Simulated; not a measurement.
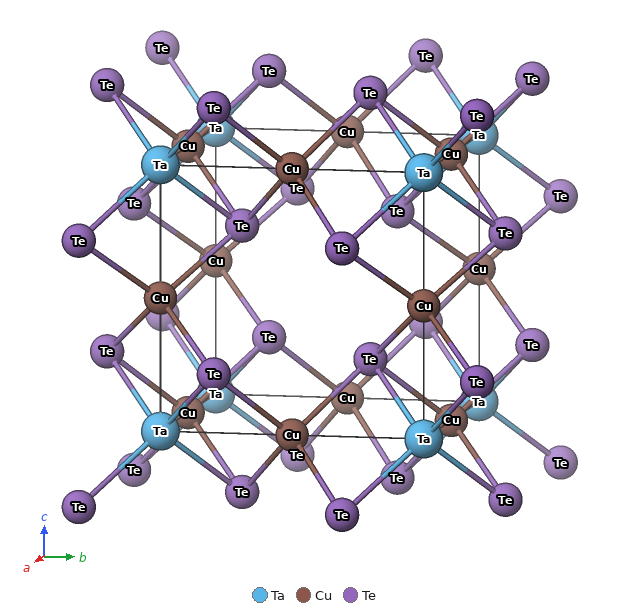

Ball-and-stick drawing of the structure, looking slightly off an axis. The frame is the conventional unit cell; atoms at its boundary are shown with their periodic copies. Some neighbours outside the box are added.

TaCu$_{3}$Te$_{4}$, space group P-43m (No. 215), a = 5.962 Å, b = 5.962 Å, c = 5.962 Å, α = 90.00°, β = 90.00°, γ = 90.00°. It goes back to a structure listed in the Materials Project. Earlier steps of the study, as a rule a relaxation of our own, may have changed the cell and positions, so they can lie some per cent off the listed ones. It went into a calculation with the program.

This one geometry was computed with an electronic-structure code (DFT, plane waves, PAW) at five levels of theory: PBE, HSE06, PBE0, r2SCAN and PBE with spin-orbit coupling. It was relaxed beforehand with r2SCAN.

### Which level gives the highest pressure at this volume, and what does that say about its equilibrium volume?

Highest: PBE (1.5 GPa) and PBE with spin-orbit coupling (1.6 GPa), which points to the largest equilibrium volume. Lowest, with the smallest volume: r2SCAN (0.0 GPa). Levels within 0.5 GPa of each other can't be told apart.

### How does the band gap change with the level of theory?

PBE with spin-orbit coupling: a gap of 1.07 eV, indirect; PBE: a gap of 1.16 eV, indirect; r2SCAN: a gap of 1.32 eV, indirect; HSE06: a gap of 1.79 eV, indirect; PBE0: a gap of 2.45 eV, indirect.

### Collect the results in a table.

| level | cutoff (eV) | k-mesh of the run's cell | gap (eV) | pressure (GPa) |
| --- | --- | --- | --- | --- |
| PBE | 420 | 4×4×4 | 1.16 | 1.5 |
| HSE06 | 420 | 4×4×4 | 1.79 | 0.6 |
| PBE0 | 420 | 4×4×4 | 2.45 | 0.5 |
| r2SCAN | 500 | 4×4×4 | 1.32 | 0.0 |
| PBE with spin-orbit coupling | 420 | 4×4×4 | 1.07 | 1.6 |

Gaps are taken on the k-mesh or band path of each run.

Timing: 5 timed runs behind this (inputs of 8 atoms) took 15 s to 5.4 min of wall time each (median 84 s), on 4 threads of Arm Neoverse V1. Of these: r2SCAN single point, 15 s; PBE band structure, 25 s; PBE0 single point, 5.4 min; HSE06 single point, 5.4 min. Launch command: `dft run input.yaml --threads 4 --pin off --max-ram 5529MiB --backend cpu --events-out ev --progress --plain --runs-dir out`. This isn't a like-for-like benchmark. The hosts were shared with other jobs. The program was a development build.
